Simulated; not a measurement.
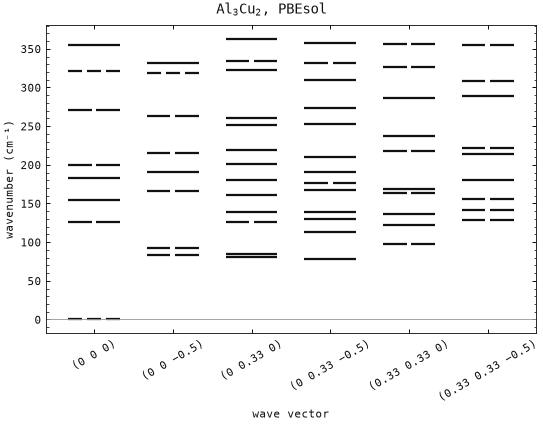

Computed with an electronic-structure code: harmonic phonon frequencies at the irreducible points of a q mesh with atoms at rest in the given cell, q in fractions of the reciprocal cell vectors, no long-range term at q = 0, imaginary frequencies are negative, the first points where there are many; plane waves with PAW datasets. Level: PBEsol, no spin polarisation.

| setting | value |
| --- | --- |
| wave cutoff | 420 eV |
| k mesh | 12×12×8 |
| occupations | Fermi–Dirac |
| smearing width | 0.15 eV |
| pressure | 0 GPa |
| phonon method | linear response |
| q mesh | 3×3×2 |

Starting cell:
```yaml
crystal:
  lattice:
    - [4.10104, 0.00000, 0.00000]
    - [-2.05052, 3.55161, 0.00000]
    - [0.00000, 0.00000, 4.98559]
  atoms:
    - { symbol: Al, position: [0.00000, 0.00000, 0.00000] }
    - { symbol: Al, position: [0.33333, 0.66667, 0.35171] }
    - { symbol: Al, position: [0.66667, 0.33333, 0.64829] }
    - { symbol: Cu, position: [0.33333, 0.66667, 0.84284] }
    - { symbol: Cu, position: [0.66667, 0.33333, 0.15716] }
```

Phonon frequencies at several wave vectors (in fractions of the reciprocal vectors of the given cell) for Al₃Cu₂, space group P-3m1 (No. 164). Imaginary frequencies are drawn as negative.

No frequency is imaginary, so the structure is stable to these displacements at the wave vectors computed. The highest mode among the wave vectors computed lies at 362.7 cm⁻¹, at (0 0.33 0).

Limits of the calculation: metal sensitive to the k mesh.

Cost: the PBEsol phonon run behind this took 22 min (wall time) on 4 threads of AMD EPYC 7R43 (Zen 3), with a peak memory of 3.3 GiB. Launch command: `dft run input.yaml --threads 4 --pin off --max-ram 12288MiB --backend cpu --events-out ev --progress --plain --runs-dir out`. The host was shared with other jobs. The program was a development build.
